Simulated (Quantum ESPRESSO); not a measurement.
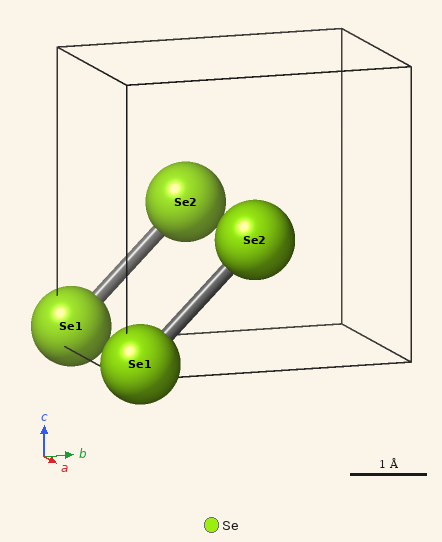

The structure (ball-and-stick view of the cell of the calculation, seen slightly off an axis; atoms are numbered from 1 in the order of the input). An atom can appear more than once, as a periodic image. Near neighbours in the periodic cell (some may lie outside the picture): Se has 1 Se at 2.23 Å.

## Se: fields calculation

- system: Se (2 atoms in the cell)
- method: Kohn-Sham DFT of a periodic cell, WC, PseudoDojo 0.4.1 SR PBEsol standard, no spin polarisation (Quantum ESPRESSO 7.5)

The structure derives from a Materials Project entry.

**What the program printed**
```
This program is part of the open-source Quantum ESPRESSO suite
     for quantum simulation of materials; please cite
         "P. Giannozzi et al., J. Phys.:Condens. Matter 21 395502 (2009);
         "P. Giannozzi et al., J. Phys.:Condens. Matter 29 465901 (2017);
         "P. Giannozzi et al., J. Chem. Phys. 152 154105 (2020);
          URL
     in publications or presentations arising from this work. More details at

     IMPORTANT: XC functional enforced from input :
     Exchange-correlation= WC
                           (   1   4  11   4   0   0   0)
     Any further DFT definition will be discarded
     Please, verify this is what you really want

     Message from routine setup:
     using ibrav=0 with symmetry is DISCOURAGED, use correct ibrav instead

     G-vector sticks info
     --------------------
     sticks:   dense  smooth     PW     G-vecs:    dense   smooth      PW
     Sum        1095    1095    315                32235    32235    5013

     Using Slab Decomposition

     bravais-lattice index     =            0
     lattice parameter (alat)  =       5.3112  a.u.
     unit-cell volume          =     299.6447 (a.u.)^3
     number of atoms/cell      =            2
     number of atomic types    =            1
     number of electrons       =        32.00
     number of Kohn-Sham states=           24
     kinetic-energy cutoff     =      86.0000  Ry
     charge density cutoff     =     344.0000  Ry
     scf convergence threshold =      4.0E-10
     mixing beta               =       0.5000
     number of iterations used =            8  plain     mixing
     Exchange-correlation= WC
                           (   1   4  11   4   0   0   0)

     celldm(1)=   5.311194  celldm(2)=   0.000000  celldm(3)=   0.000000
     celldm(4)=   0.000000  celldm(5)=   0.000000  celldm(6)=   0.000000

     crystal axes: (cart. coord. in units of alat)
               a(1) = (  -1.000000   0.000000   0.000000 )
               a(2) = (   0.000000   1.000000   1.000000 )
               a(3) = (   0.000000   1.000000  -1.000000 )

     reciprocal axes: (cart. coord. in units 2 pi/alat)
               b(1) = ( -1.000000  0.000000  0.000000 )
               b(2) = (  0.000000  0.500000  0.500000 )
               b(3) = (  0.000000  0.500000 -0.500000 )

     PseudoPot. # 1 for Se read from file:
     Se.upf
     Pseudo is Norm-conserving + core correction, Zval = 16.0
     Generated using ONCVPSP code by D. R. Hamann
     Using radial grid of 1198 points,  6 beta functions with:
                l(1) =   0
                l(2) =   0
                l(3) =   1
                l(4) =   1
                l(5) =   2
                l(6) =   2

     atomic species   valence    mass     pseudopotential
     Se               16.00    78.97100     Se( 1.00)

      2 Sym. Ops., with inversion, found ( 1 have fractional translation)

   Cartesian axes

     site n.     atom                  positions (alat units)
         1        Se     tau(   1) = (  -0.9522561   0.1055726   0.0150990  )
         2        Se     tau(   2) = (  -0.0477439   0.8944274  -0.0150990  )

     number of k points=     8  Fermi-Dirac smearing, width (Ry)=  0.0100
                       cart. coord. in units 2pi/alat
        k(    1) = (   0.0000000   0.0000000   0.0000000), wk =   0.1666667
        k(    2) = (   0.0000000  -0.2500000   0.2500000), wk =   0.1666667
        k(    3) = (  -0.0000000  -0.5000000   0.0000000), wk =   0.1666667
        k(    4) = (  -0.3333333   0.0000000   0.0000000), wk =   0.3333333
        k(    5) = (  -0.3333333  -0.2500000   0.2500000), wk =   0.3333333
        k(    6) = (  -0.3333333  -0.5000000   0.0000000), wk =   0.3333333
        k(    7) = (   0.0000000  -0.2500000  -0.2500000), wk =   0.1666667
        k(    8) = (   0.3333333  -0.2500000  -0.2500000), wk =   0.3333333

     Dense  grid:    32235 G-vectors     FFT dimensions: (  32,  48,  48)

     Initial potential from superposition of free atoms

     starting charge      31.9999, renormalised to      32.0000
     Starting wfcs are   18 randomized atomic wfcs +    6 random wfcs

     Self-consistent Calculation

     iteration #  1     ecut=    86.00 Ry     beta= 0.50
     CG style diagonalization
     ethr =  1.00E-02,  avg # of iterations =  4.2

     Threshold (ethr) on eigenvalues was too large:
     Diagonalizing with lowered threshold

     CG style diagonalization
     c_bands:  1 eigenvalues not converged
     c_bands:  1 eigenvalues not converged
     ethr =  4.80E-05,  avg # of iterations =  5.2

     total energy              =    -484.94239187 Ry
     estimated scf accuracy    <       0.01293983 Ry

     iteration #  2     ecut=    86.00 Ry     beta= 0.50
     CG style diagonalization
     ethr =  4.04E-05,  avg # of iterations =  3.0

     total energy              =    -484.94302970 Ry
     estimated scf accuracy    <       0.00146389 Ry

     iteration #  3     ecut=    86.00 Ry     beta= 0.50
     CG style diagonalization
     c_bands:  1 eigenvalues not converged
     ethr =  4.57E-06,  avg # of iterations =  3.6

     total energy              =    -484.94318369 Ry
     estimated scf accuracy    <       0.00009763 Ry

     iteration #  4     ecut=    86.00 Ry     beta= 0.50
     CG style diagonalization
     ethr =  3.05E-07,  avg # of iterations =  3.8

     total energy              =    -484.94321042 Ry
     estimated scf accuracy    <       0.00001874 Ry

     iteration #  5     ecut=    86.00 Ry     beta= 0.50
     CG style diagonalization
     ethr =  5.86E-08,  avg # of iterations =  3.3

     total energy              =    -484.94321383 Ry
     estimated scf accuracy    <       0.00000076 Ry

     iteration #  6     ecut=    86.00 Ry     beta= 0.50
     CG style diagonalization
     ethr =  2.36E-09,  avg # of iterations =  3.8

     total energy              =    -484.94321414 Ry
     estimated scf accuracy    <       0.00000006 Ry

     iteration #  7     ecut=    86.00 Ry     beta= 0.50
     CG style diagonalization
     ethr =  1.81E-10,  avg # of iterations =  3.6

     total energy              =    -484.94321415 Ry
     estimated scf accuracy    <          4.2E-09 Ry

     iteration #  8     ecut=    86.00 Ry     beta= 0.50
     CG style diagonalization
     ethr =  1.32E-11,  avg # of iterations =  3.7

     total energy              =    -484.94321415 Ry
     estimated scf accuracy    <          4.0E-10 Ry

     iteration #  9     ecut=    86.00 Ry     beta= 0.50
     CG style diagonalization
     ethr =  1.26E-12,  avg # of iterations =  3.7
```

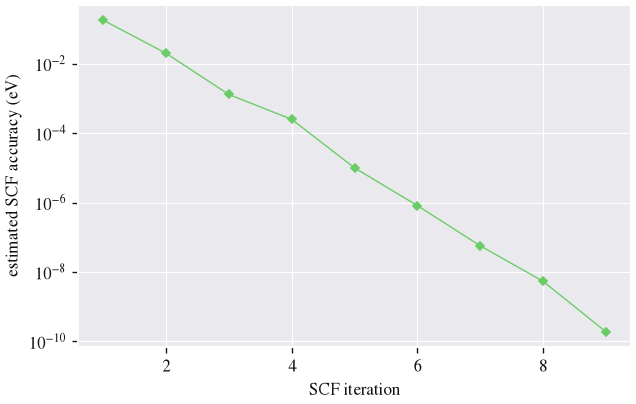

Convergence of the self-consistent field: estimated SCF accuracy against the iteration. The field takes 9 iterations in all.

```
     End of self-consistent calculation

          k = 0.0000 0.0000 0.0000 (  4007 PWs)   bands (ev):

   -38.3088 -38.2359 -38.1927 -38.1823 -38.1267 -38.0909 -38.0274 -38.0212
   -38.0184 -37.9969  -6.5651  -1.0024   4.4692   6.1751   9.2385  11.4377
    13.2327  14.3896  15.8627  17.7160  18.6532  19.0893  23.9041  25.9544

          k = 0.0000-0.2500 0.2500 (  4006 PWs)   bands (ev):

   -38.3076 -38.2360 -38.1925 -38.1817 -38.1279 -38.0892 -38.0226 -38.0215
   -38.0186 -38.0033  -5.6993  -2.9530   5.6738   6.4785   9.0987  10.4578
    12.1584  13.7955  18.2940  19.2462  19.5574  21.1727  24.6030  26.7814

          k =-0.0000-0.5000 0.0000 (  4080 PWs)   bands (ev):

   -38.3078 -38.2362 -38.1923 -38.1815 -38.1260 -38.0905 -38.0242 -38.0204
   -38.0126 -38.0091  -5.1611  -3.0158   3.4830   3.8155  12.4072  13.4525
    13.6925  14.7462  18.0826  20.6080  20.9968  22.1186  22.3586  23.4931

          k =-0.3333 0.0000 0.0000 (  4044 PWs)   bands (ev):

   -38.3020 -38.2408 -38.1949 -38.1729 -38.1248 -38.0906 -38.0271 -38.0260
   -38.0126 -37.9896  -5.2064   0.3414   4.5418   5.7495   7.4422   9.1237
    10.4267  14.0720  17.1017  17.4440  18.6310  19.9990  20.7793  21.1469

          k =-0.3333-0.2500 0.2500 (  4040 PWs)   bands (ev):

   -38.3008 -38.2408 -38.1950 -38.1719 -38.1264 -38.0893 -38.0274 -38.0252
   -38.0075 -37.9968  -4.3740  -1.5337   5.3483   6.7074   7.6231   7.8578
    10.4641  11.9091  17.7108  18.5459  19.4516  20.9485  21.2448  21.7998

          k =-0.3333-0.5000 0.0000 (  4064 PWs)   bands (ev):

   -38.3009 -38.2411 -38.1948 -38.1716 -38.1245 -38.0907 -38.0290 -38.0234
   -38.0031 -38.0016  -3.8556  -1.6072   4.8553   5.0235   6.1185   7.5038
    13.5567  14.4049  15.9561  16.7591  20.8383  23.3315  23.8108  26.6437

          k = 0.0000-0.2500-0.2500 (  4006 PWs)   bands (ev):

   -38.3073 -38.2359 -38.1926 -38.1832 -38.1250 -38.0925 -38.0266 -38.0198
   -38.0147 -38.0033  -5.8899  -2.5449   5.3451   6.5970   8.6942  10.3735
    12.0096  13.9885  18.7432  19.6658  20.0132  21.4253  24.2430  26.2365

          k = 0.3333-0.2500-0.2500 (  4040 PWs)   bands (ev):

   -38.3005 -38.2408 -38.1949 -38.1737 -38.1232 -38.0922 -38.0289 -38.0245
   -38.0066 -37.9958  -4.5633  -1.1212   5.1956   6.4823   7.7809   8.0192
    10.0634  11.7609  17.4773  18.5059  19.4369  21.4202  21.7022  22.2681

     the Fermi energy is    10.4460 ev

!    total energy              =    -484.94321415 Ry
     estimated scf accuracy    <          1.4E-11 Ry
     smearing contrib. (-TS)   =      -0.00759721 Ry
     internal energy E=F+TS    =    -484.93561694 Ry

     The total energy is F=E-TS. E is the sum of the following terms:
     one-electron contribution =    -260.29976555 Ry
     hartree contribution      =     137.69160809 Ry
     xc contribution           =     -96.42964525 Ry
     ewald contribution        =    -265.89781423 Ry

     convergence has been achieved in   9 iterations

     Forces acting on atoms (cartesian axes, Ry/au):

     atom    1 type  1   force =    -0.00878366   -0.08184186    0.00465847
     atom    2 type  1   force =     0.00878366    0.08184186   -0.00465847

     Total force =     0.116593     Total SCF correction =     0.000026

     Computing stress (Cartesian axis) and pressure

          total   stress  (Ry/bohr**3)                   (kbar)     P=       66.79
  -0.00121506   0.00006258   0.00004174         -178.74        9.21        6.14
   0.00006258   0.00162862  -0.00008443            9.21      239.58      -12.42
   0.00004174  -0.00008443   0.00094852            6.14      -12.42      139.53

=------------------------------------------------------------------------------=
   JOB DONE.
=------------------------------------------------------------------------------=
```

**File pp_density.out**
```
This program is part of the open-source Quantum ESPRESSO suite
     for quantum simulation of materials; please cite
         "P. Giannozzi et al., J. Phys.:Condens. Matter 21 395502 (2009);
         "P. Giannozzi et al., J. Phys.:Condens. Matter 29 465901 (2017);
         "P. Giannozzi et al., J. Chem. Phys. 152 154105 (2020);
          URL
     in publications or presentations arising from this work. More details at

     ./tmp/pwscf.save/

     IMPORTANT: XC functional enforced from input :
     Exchange-correlation= WC
                           (   1   4  11   4   0   0   0)
     Any further DFT definition will be discarded
     Please, verify this is what you really want

     G-vector sticks info
     --------------------
     sticks:   dense  smooth     PW     G-vecs:    dense   smooth      PW
     Sum        1095    1095    315                32235    32235    5013

     Using Slab Decomposition

     Calling punch_plot, plot_num =   0
     Writing data to file  density.dat
     Reading data from file  density.dat

     Writing data to be plotted to file density.cube
     Plot Type: 3D                     Output format: Gaussian cube

=------------------------------------------------------------------------------=
   JOB DONE.
=------------------------------------------------------------------------------=
```

**File pp_potential.out**
```
This program is part of the open-source Quantum ESPRESSO suite
     for quantum simulation of materials; please cite
         "P. Giannozzi et al., J. Phys.:Condens. Matter 21 395502 (2009);
         "P. Giannozzi et al., J. Phys.:Condens. Matter 29 465901 (2017);
         "P. Giannozzi et al., J. Chem. Phys. 152 154105 (2020);
          URL
     in publications or presentations arising from this work. More details at

     ./tmp/pwscf.save/

     IMPORTANT: XC functional enforced from input :
     Exchange-correlation= WC
                           (   1   4  11   4   0   0   0)
     Any further DFT definition will be discarded
     Please, verify this is what you really want

     G-vector sticks info
     --------------------
     sticks:   dense  smooth     PW     G-vecs:    dense   smooth      PW
     Sum        1095    1095    315                32235    32235    5013

     Using Slab Decomposition

     Calling punch_plot, plot_num =  11
     Writing data to file  potential.dat
     Reading data from file  potential.dat

     Writing data to be plotted to file potential.cube
     Plot Type: 3D                     Output format: Gaussian cube

=------------------------------------------------------------------------------=
   JOB DONE.
=------------------------------------------------------------------------------=
```

**File pp_elf.out**
```
This program is part of the open-source Quantum ESPRESSO suite
     for quantum simulation of materials; please cite
         "P. Giannozzi et al., J. Phys.:Condens. Matter 21 395502 (2009);
         "P. Giannozzi et al., J. Phys.:Condens. Matter 29 465901 (2017);
         "P. Giannozzi et al., J. Chem. Phys. 152 154105 (2020);
          URL
     in publications or presentations arising from this work. More details at

     ./tmp/pwscf.save/

     IMPORTANT: XC functional enforced from input :
     Exchange-correlation= WC
                           (   1   4  11   4   0   0   0)
     Any further DFT definition will be discarded
     Please, verify this is what you really want

     G-vector sticks info
     --------------------
     sticks:   dense  smooth     PW     G-vecs:    dense   smooth      PW
     Sum        1095    1095    315                32235    32235    5013

     Using Slab Decomposition

     Calling punch_plot, plot_num =   8
     Message from routine do_elf_kin:
     elf/kin + US not fully implemented
     Writing data to file  elf.dat
     Reading data from file  elf.dat

     Writing data to be plotted to file elf.cube
     Plot Type: 3D                     Output format: Gaussian cube

=------------------------------------------------------------------------------=
   JOB DONE.
=------------------------------------------------------------------------------=
```

The run was set up as follows.

**Input file**
```
&CONTROL
  calculation = 'scf'
  prefix = 'pwscf'
  outdir = './tmp'
  pseudo_dir = './pseudo'
  tprnfor = .true.
  tstress = .true.
  disk_io = 'low'
/
&SYSTEM
  ibrav = 0
  nat = 2
  ntyp = 1
  ecutwfc = 86
  nbnd = 24
  input_dft = 'wc'
  occupations = 'smearing'
  smearing = 'fd'
  degauss = 0.00999582
/
&ELECTRONS
  conv_thr = 4d-10
  electron_maxstep = 120
  mixing_beta = 0.5
  diagonalization = 'cg'
/
ATOMIC_SPECIES
Se    78.9710 Se.upf
CELL_PARAMETERS angstrom
  -2.8105630200    0.0000000000    0.0000000000
   0.0000000000    2.8105630200    2.8105630200
   0.0000000000    2.8105630200   -2.8105630200
ATOMIC_POSITIONS crystal
Se     0.9522561000    0.0603357800    0.0452367800
Se     0.0477439000    0.4396642200    0.4547632200
K_POINTS automatic
3 2 2 0 0 0
```

**File pp_density.in**
```
&INPUTPP
  prefix = 'pwscf'
  outdir = './tmp'
  filplot = 'density.dat'
  plot_num = 0
/
&PLOT
  nfile = 1
  filepp(1) = 'density.dat'
  iflag = 3
  output_format = 6
  fileout = 'density.cube'
/
```

**File pp_potential.in**
```
&INPUTPP
  prefix = 'pwscf'
  outdir = './tmp'
  filplot = 'potential.dat'
  plot_num = 11
/
&PLOT
  nfile = 1
  filepp(1) = 'potential.dat'
  iflag = 3
  output_format = 6
  fileout = 'potential.cube'
/
```

**File pp_elf.in**
```
&INPUTPP
  prefix = 'pwscf'
  outdir = './tmp'
  filplot = 'elf.dat'
  plot_num = 8
/
&PLOT
  nfile = 1
  filepp(1) = 'elf.dat'
  iflag = 3
  output_format = 6
  fileout = 'elf.cube'
/
```

**File pp_potential_ks.in**
```
&INPUTPP
  prefix = 'pwscf'
  outdir = './tmp'
  filplot = 'potential_ks.dat'
  plot_num = 1
/
&PLOT
  nfile = 1
  filepp(1) = 'potential_ks.dat'
  iflag = 3
  output_format = 6
  fileout = 'potential_ks.cube'
/
```

Command:
```bash
OMP_NUM_THREADS=1 pw.x -in pw.in > pw.out
OMP_NUM_THREADS=1 pp.x -in pp_density.in > pp_density.out
OMP_NUM_THREADS=1 pp.x -in pp_potential.in > pp_potential.out
OMP_NUM_THREADS=1 pp.x -in pp_elf.in > pp_elf.out
OMP_NUM_THREADS=1 pp.x -in pp_potential_ks.in > pp_potential_ks.out
```

**Key numbers**

```csv
quantity,value
outcome,converged
space group (tolerance 0.01 Å),P-1 (2)
electrons treated,32
free energy,−6597.9886 eV
Fermi energy,10.446 eV
gap on the k-point mesh,none (metallic)
pressure,6.68 GPa
largest force (length of the vector),2.120 eV/Å
hardware,"1 thread of Intel Xeon (Sapphire Rapids), 16 GiB of memory available, shared host"
wall time,14 s
peak memory,0.09 GiB
```

**Remarks**

Settings noted for this run: k set to [3, 2, 2] (from [9, 7, 7]); diagonalization set to cg. The settings depart from the standard set-up of this series, which can bear on the numbers. Further notes kept with the run: potentials made for another functional. Points of doubt noted for this run: coarse mesh; potentials made for another functional.
